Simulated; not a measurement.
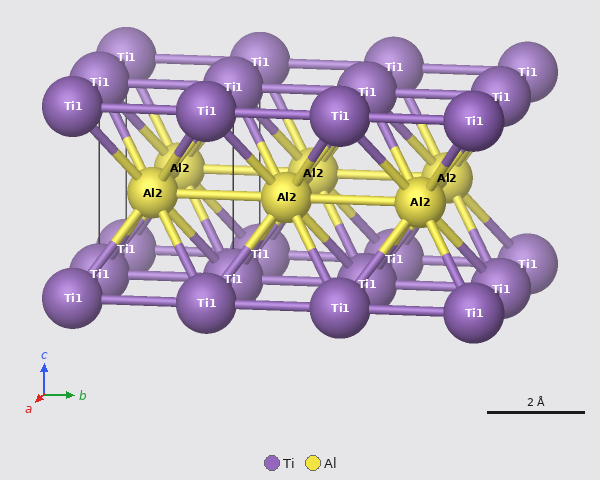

Figure 1. The structure as given in the input (ball-and-stick view of the cell of the calculation, repeated 2 × 3 × 1, seen slightly off an axis; atoms are numbered from 1 in the order of the input). An atom can appear more than once, as a periodic image. Near neighbours in the periodic cell (some may lie outside the picture): Ti has 8 Al at 2.85 Å and 4 Ti at 2.84 Å; Al has 4 Al at 2.84 Å and 8 Ti at 2.85 Å.

# TiAl: one change and its effect

System: TiAl (P4/mmm, 2 atoms in the cell).
Method of the first run: DFT, LDA, PAW with the program's default frozen-core files, scalar-relativistic, no spin polarisation.

The structure derives from an entry of the Crystallography Open Database. Text and figures count atoms from 1; the logs count them from 0 in places.

**The input, the first run**
```yaml
crystal:
  lattice:
    - [2.8373, 0.0, 0.0]
    - [0.0, 2.8373, 0.0]
    - [0.0, 0.0, 4.0591]
  atoms:
    - { symbol: Ti, position: [0.0, 0.0, 0.0] }
    - { symbol: Al, position: [0.5, 0.5, 0.5] }
kpoints:
  mp_grid: { grid: [12, 12, 8] }
  band_path:
    path:
      - [0.0, 0.0, 0.0]
      - [0.0, 0.5, 0.0]
      - [0.5, 0.5, 0.0]
      - [0.0, 0.0, 0.0]
      - [0.0, 0.0, 0.5]
      - [0.0, 0.5, 0.5]
      - [0.5, 0.5, 0.5]
      - [0.0, 0.0, 0.5]
      - [0.0, 0.5, 0.0]
    npoints: 5
scf:
  occupations: { method: fermi_dirac, width: 0.05 }
hamiltonian:
  xc: lda
  pseudopotentials: { kind: paw }
output:
  forces: true
  stress: true
  eigenvalues: true
  efg: { contact_densities: true }
```

Launched with:
```bash
dft run input.yaml --threads 1 --pin off --max-ram 2048MiB --backend cpu --events-out ev --progress --plain --runs-dir out
```

Hardware: 1 thread of Arm Neoverse V1, 24 GiB of memory available, shared host.

**Output, shortened to warnings, some set-up lines, iterations and results (the first run)**
```
Basis set: ecut = 420 eV, 657 PW (Γ)
Symmetry: 16 space group operations
k-points: 140 of 1152
Initial density: superposition of atomic densities (neutral atoms: chi_scale 0, normalization atom), corrected by the library's trained network
[...]
SCF iter   1: F=—  HF=-2963.985230 eV  |F-HF|=—  |Δ(HF+E_count)|=         —  Δρ=4.91e-3  dr2=8.89e-3  ethr=1.77e-3  ⟨swp⟩=5.0  Hψ=8585  notcnv=0
SCF iter   2: F=—  HF=-2963.984454 eV  |F-HF|=—  |Δ(HF+E_count)|=   7.76e-4  Δρ=3.24e-3  dr2=5.55e-3  ethr=5.92e-5  ⟨swp⟩=1.8  Hψ=2999  notcnv=0
SCF iter   3: F=—  HF=-2963.983418 eV  |F-HF|=—  |Δ(HF+E_count)|=   1.04e-3  Δρ=3.21e-4  dr2=1.81e-5  ethr=3.70e-5  ⟨swp⟩=1.7  Hψ=1859  notcnv=0
SCF iter   4: F=—  HF=-2963.983423 eV  |F-HF|=—  |Δ(HF+E_count)|=   5.16e-6  Δρ=7.03e-5  dr2=2.00e-6  ethr=1.21e-7  ⟨swp⟩=2.4  Hψ=2521  notcnv=0
SCF iter   5: F=-2963.983423 eV  HF=-2963.983423 eV  |F-HF|=2.86e-8  |Δ(HF+E_count)|=   1.34e-7  Δρ=1.86e-5  dr2=8.59e-8  ethr=1.33e-8  ⟨swp⟩=2.3  Hψ=2098  notcnv=0
SCF iter   6: F=-2963.983423 eV  HF=-2963.983423 eV  |F-HF|=3.97e-10  |Δ(HF+E_count)|=   3.00e-9  Δρ=1.56e-6  dr2=8.59e-10  ethr=5.72e-10  ⟨swp⟩=2.2  Hψ=5618  notcnv=0
SCF 1 converged in 6 iterations: F = -2963.983423 eV  dr2 = 8.59e-10
NSCF: frozen V_eff on 41 k-points
SCF converged after 6 iterations
Free energy (F): -2963.983423 eV
Harris-Foulkes:  -2963.983423 eV  (|F-HF|=3.97e-10)
Internal energy: -2963.969100 eV  (E = F + TS)
E sigma→0 (E₀):  -2963.976261 eV
Entropy (-TS):   -0.014323 eV (-7.161 meV/atom)
Fermi energy:    10.601154 eV
--- Per-component energies (eV) ---
  E_band       = -167.462312
  E_kinetic    = 295.898295
  E_local      = -1083.108474  (includes V_loc(G=0)·N_el)
  E_nonlocal   = 23.619439
  E_hartree    = 461.769221
  E_xc         = -136.202451
  E_vxc        = -151.199252  (∫ρ·V_xc dr)
  E_paw        = -1442.746482  (= ΣΔE_a)
  E_vpaw       = -176.210311  (= ΣTr[D̂ρ^β])
  E_aug_tail   = 0.000097  (compensation charges beyond the density's cutoff)
  E_ewald      = -1083.580411
  E_core_change = 0.381667  (= ΣΔE_core)
  E_smearing   = -0.014323  (= −TS)
  E_closure    = 0.000000  (closes the sum)
  Σ components = -2963.983423   (vs F -2963.983423, Δ=0.00e0)
--- Forces (eV/Å), atoms counted from 1 ---
  atom   1  Ti     0.00000000    -0.00000000     0.00000000
  atom   2  Al     0.00000000     0.00000000     0.00000000
  max |Σ_I F_I| component: 7.40e-32 eV/Å
--- Stress (GPa, compression-positive) ---
       -7.556329       0.000000       0.000000
        0.000000      -7.556329       0.000000
        0.000000       0.000000      -6.918285
  P = ⅓ Tr σ = -7.3436 GPa (-73.436 kbar)
--- PAW observables at the nuclei: V_zz in 10²¹ V/m², potentials from the cell's mean, atoms counted from 1 ---
  atom   1  Ti V_zz =    +2.608761   η = 0.0000   by run symmetry: allowed
            electrostatic potential = -2529.318760 V   contact ρ = 56420.002896 e/Å³
  atom   2  Al V_zz =    -2.357123   η = 0.0000   by run symmetry: allowed
            electrostatic potential = -1233.135658 V   contact ρ = 9985.100631 e/Å³
```

The input of the second run differs as follows (lines with − go, lines with + come):
```diff
-  xc: lda
+  xc: pbesol
```

Predict how the results change.

The total energies belong to different methods, so their difference says nothing on which is more stable or more accurate. The pressure goes from −7.34 to −3.94 GPa. The functional changes from LDA to PBEsol. Along LDA, PBEsol, PBE and RPBE the binding weakens and the preferred volume grows, so the same cell is under more pressure with the later ones. The number of SCF iterations is the same.

**Output, shortened to warnings, some set-up lines, iterations and results (the second run)**
```
Basis set: ecut = 420 eV, 657 PW (Γ), exchange–correlation on 40×40×60 points (8 copies of the dense FFT grid, shifted against one another)
Symmetry: 16 space group operations
k-points: 140 of 1152
Initial density: superposition of atomic densities (neutral atoms: chi_scale 0, normalization atom), corrected by the library's trained network
[...]
SCF iter   1: F=—  HF=-2999.262351 eV  |F-HF|=—  |Δ(HF+E_count)|=         —  Δρ=4.23e-3  dr2=3.84e-3  ethr=1.77e-3  ⟨swp⟩=5.0  Hψ=8553  notcnv=0
SCF iter   2: F=—  HF=-2999.261292 eV  |F-HF|=—  |Δ(HF+E_count)|=   1.06e-3  Δρ=1.93e-3  dr2=1.10e-3  ethr=2.56e-5  ⟨swp⟩=2.9  Hψ=3993  notcnv=0  defer=2
SCF iter   3: F=—  HF=-2999.261020 eV  |F-HF|=—  |Δ(HF+E_count)|=   2.72e-4  Δρ=3.03e-4  dr2=2.26e-5  ethr=7.35e-6  ⟨swp⟩=2.3  Hψ=2589  notcnv=0  defer=2
SCF iter   4: F=—  HF=-2999.261000 eV  |F-HF|=—  |Δ(HF+E_count)|=   1.92e-5  Δρ=9.84e-5  dr2=2.75e-6  ethr=1.51e-7  ⟨swp⟩=2.2  Hψ=2340  notcnv=0  defer=2
SCF iter   5: F=-2999.261000 eV  HF=-2999.261000 eV  |F-HF|=6.98e-9  |Δ(HF+E_count)|=   2.79e-7  Δρ=1.79e-5  dr2=6.29e-8  ethr=1.84e-8  ⟨swp⟩=1.6  Hψ=1902  notcnv=0  defer=2
SCF iter   6: F=-2999.261000 eV  HF=-2999.261000 eV  |F-HF|=1.72e-10  |Δ(HF+E_count)|=   7.30e-9  Δρ=1.84e-6  dr2=4.69e-10  ethr=4.19e-10  ⟨swp⟩=2.1  Hψ=5264  notcnv=0
SCF 1 converged in 6 iterations: F = -2999.261000 eV  dr2 = 4.69e-10
NSCF: frozen V_eff on 41 k-points
SCF converged after 6 iterations
Free energy (F): -2999.261000 eV
Harris-Foulkes:  -2999.261000 eV  (|F-HF|=1.72e-10)
Internal energy: -2999.246995 eV  (E = F + TS)
E sigma→0 (E₀):  -2999.253997 eV
Entropy (-TS):   -0.014005 eV (-7.003 meV/atom)
Fermi energy:    10.776834 eV
--- Per-component energies (eV) ---
  E_band       = -166.480459
  E_kinetic    = 295.900038
  E_local      = -1078.941921  (includes V_loc(G=0)·N_el)
  E_nonlocal   = 20.371861
  E_hartree    = 460.971061
  E_xc         = -136.418265
  E_vxc        = -151.071231  (∫ρ·V_xc dr)
  E_paw        = -1477.707995  (= ΣΔE_a)
  E_vpaw       = -174.680945  (= ΣTr[D̂ρ^β])
  E_aug_tail   = 0.000112  (compensation charges beyond the density's cutoff)
  E_ewald      = -1083.580411
  E_core_change = 0.158523  (= ΣΔE_core)
  E_smearing   = -0.014005  (= −TS)
  E_closure    = 0.000000  (closes the sum)
  Σ components = -2999.261000   (vs F -2999.261000, Δ=0.00e0)
--- Forces (eV/Å), atoms counted from 1 ---
  atom   1  Ti     0.00000000     0.00000000     0.00000000
  atom   2  Al     0.00000000     0.00000000     0.00000000
  max |Σ_I F_I| component: 1.54e-31 eV/Å
--- Stress (GPa, compression-positive) ---
       -4.124746       0.000000       0.000000
        0.000000      -4.124746       0.000000
        0.000000       0.000000      -3.579350
  P = ⅓ Tr σ = -3.9429 GPa (-39.429 kbar)
--- PAW observables at the nuclei: V_zz in 10²¹ V/m², potentials from the cell's mean, atoms counted from 1 ---
  atom   1  Ti V_zz =    +2.556570   η = 0.0000   by run symmetry: allowed
            electrostatic potential = -2529.249749 V   contact ρ = 56639.371926 e/Å³
  atom   2  Al V_zz =    -2.289698   η = 0.0000   by run symmetry: allowed
            electrostatic potential = -1232.891285 V   contact ρ = 10043.244894 e/Å³
```

**The two runs side by side**

| quantity | the first run | the second run |
| --- | --- | --- |
| outcome | converged | converged |
| free energy per atom (eV) | −1481.9917 | −1499.6305 |
| energy per atom, smearing taken to zero (eV) | −1481.9881 | −1499.6270 |
| pressure (GPa) | −7.34 | −3.94 |
| largest force (eV/Å) | 0.000 | 0.000 |
| SCF iterations | 6 | 6 |
| irreducible k-points | 140 | 140 |
| plane waves at Γ | 657 | 657 |
| wall time (shared host) | 6.2 s | 7.1 s |

For the first run: The cell is under a tension of 7.3 GPa at this level, so it is not at its volume of zero pressure.
